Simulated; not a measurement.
Consider Al₁₆Ga₃Sb₂₁ (cell with a defect).

Input

```
crystal:
  lattice:
    - [-8.802776243, 0.0, -6.221213298]
    - [-8.802776243, 0.0, 6.221213298]
    - [-2.2006940608, 11.0015176032, -3.110606649]
  atoms:
    - { symbol: Al, position: [0.3000913723, 0.8999614699, 0.1997886313] }
    - { symbol: Al, position: [0.0500913723, 0.6499614699, 0.1997886313] }
    - { symbol: Al, position: [0.8000913723, 0.3999614699, 0.1997886313] }
    - { symbol: Al, position: [0.5500913723, 0.1499614699, 0.1997886313] }
    - { symbol: Al, position: [0.5999948004, 0.800072161, 0.3997321546] }
    - { symbol: Al, position: [0.3499948004, 0.550072161, 0.3997321546] }
    - { symbol: Al, position: [0.0999948004, 0.300072161, 0.3997321546] }
    - { symbol: Al, position: [0.8499948004, 0.050072161, 0.3997321546] }
    - { symbol: Al, position: [0.1497939163, 0.9501391223, 0.6002678454] }
    - { symbol: Al, position: [0.8997939163, 0.7001391223, 0.6002678454] }
    - { symbol: Al, position: [0.6497939163, 0.4501391223, 0.6002678454] }
    - { symbol: Al, position: [0.3997939163, 0.2001391223, 0.6002678454] }
    - { symbol: Al, position: [0.4499328457, 0.8500143121, 0.8002113687] }
    - { symbol: Al, position: [0.1999328457, 0.6000143121, 0.8002113687] }
    - { symbol: Al, position: [0.9499328457, 0.3500143121, 0.8002113687] }
    - { symbol: Al, position: [0.6999328457, 0.1000143121, 0.8002113687] }
    - { symbol: Sb, position: [8.4446e-05, 0.999915554, 0.0] }
    - { symbol: Ga, position: [0.750084446, 0.749915554, 0.0] }
    - { symbol: Ga, position: [0.500084446, 0.499915554, 0.0] }
    - { symbol: Ga, position: [0.250084446, 0.249915554, 0.0] }
    - { symbol: Sb, position: [0.5002323519, 0.7497676481, 0.0] }
    - { symbol: Sb, position: [0.2502323519, 0.4997676481, 0.0] }
    - { symbol: Sb, position: [0.0002323519, 0.2497676481, 0.0] }
    - { symbol: Sb, position: [0.7502323519, 0.9997676481, 0.0] }
    - { symbol: Sb, position: [0.3001422813, 0.1499277661, 0.1997198103] }
    - { symbol: Sb, position: [0.0501422813, 0.8999277661, 0.1997198103] }
    - { symbol: Sb, position: [0.8001422813, 0.6499277661, 0.1997198103] }
    - { symbol: Sb, position: [0.5501422813, 0.3999277661, 0.1997198103] }
    - { symbol: Sb, position: [0.3498591051, 0.8001151826, 0.4001028491] }
    - { symbol: Sb, position: [0.0998591051, 0.5501151826, 0.4001028491] }
    - { symbol: Sb, position: [0.8498591051, 0.3001151826, 0.4001028491] }
    - { symbol: Sb, position: [0.5998591051, 0.0501151826, 0.4001028491] }
    - { symbol: Sb, position: [0.6499362419, 0.7000894703, 0.5998971509] }
    - { symbol: Sb, position: [0.3999362419, 0.4500894703, 0.5998971509] }
    - { symbol: Sb, position: [0.1499362419, 0.2000894703, 0.5998971509] }
    - { symbol: Sb, position: [0.8999362419, 0.9500894703, 0.5998971509] }
    - { symbol: Sb, position: [0.199932139, 0.8499978136, 0.8002801897] }
    - { symbol: Sb, position: [0.949932139, 0.5999978136, 0.8002801897] }
    - { symbol: Sb, position: [0.699932139, 0.3499978136, 0.8002801897] }
    - { symbol: Sb, position: [0.449932139, 0.0999978136, 0.8002801897] }
  host:
    lattice:
      - [-2.2006940608, 11.0015176032, 3.110606649]
      - [2.2006940608, -11.0015176032, 3.110606649]
      - [2.2006940608, 11.0015176032, -3.110606649]
    atoms:
      - { symbol: Al, position: [0.5998700976, -2.4218e-05, 0.5998943156] }
      - { symbol: Al, position: [0.2000773606, 0.0002112833, 0.1998660773] }
      - { symbol: Al, position: [0.800345206, 0.0002112833, 0.8001339227] }
      - { symbol: Al, position: [0.4000814663, -2.4218e-05, 0.4001056844] }
      - { symbol: Ga, position: [0.999831108, 0.999831108, 0.0] }
      - { symbol: Sb, position: [0.2495352962, 0.7495352962, 0.5] }
      - { symbol: Sb, position: [0.8497854849, 0.7499255797, 0.0998599052] }
      - { symbol: Sb, position: [0.4502560775, 0.750204653, 0.7000514246] }
      - { symbol: Sb, position: [0.0501532284, 0.750204653, 0.2999485754] }
      - { symbol: Sb, position: [0.6500656745, 0.7499255797, 0.9001400948] }
basis:
  ecutwfc: 420
  xc_grid: 2
kpoints:
  mp_grid: { grid: [2, 2, 2], shift: [0.5, 0.5, 0.5] }
hamiltonian:
  xc: pbe
scf:
  occupations: { method: gaussian, width: 0.01 }
output:
  forces: true
  stress: false
  eigenvalues: true
  charged_corrections: { defect_position: [8.445e-05, 0.99991555, 0.0] }
  write_density: true
  write_potential: true
  elf: true
  volumetric_format: npy
relax:
  adjacent_minimum: "off"
  f_tol: 0.025
  max_steps: 45
```

Run with:

```sh
dft run input.yaml --threads 4 --pin off --max-ram 10240MiB --backend cpu --events-out ev --progress --plain --runs-dir out
```

The fields are those of the run's last geometry, not of the input's.

Computed with an electronic-structure code, DFT PBE, scalar-relativistic, plane waves, PAW.

Q: Predict the valence pseudo-density and electron localisation function between the atoms.

A: Al–Sb (2.68 Å): the density is about 0.4 e/Å³ at the midpoint; the ELF peaks at about 0.90 between the atoms: localised, covalent bonding.
Ga–Sb (2.67 Å): ρ at the midpoint is about 0.41 e/Å³; the ELF peaks at about 0.70 between the atoms.

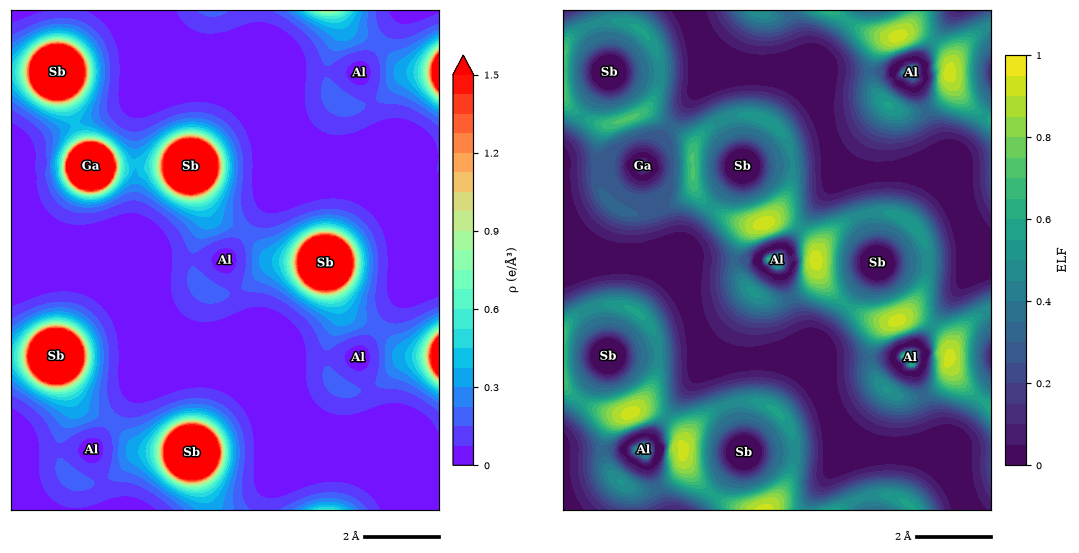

Computed valence pseudo-density and electron localisation function on the (101) plane of the calculation cell, in this order. 

In a PAW calculation such maps are meaningful between the atoms, not at the nuclei.

Time and hardware: the PBE relaxation behind this (40 atoms in its input) took 5.5 min of wall time on 4 threads of Arm Neoverse V2, with a peak memory of 5 GiB. The machine was shared, so the time is rough. The program was a development build.
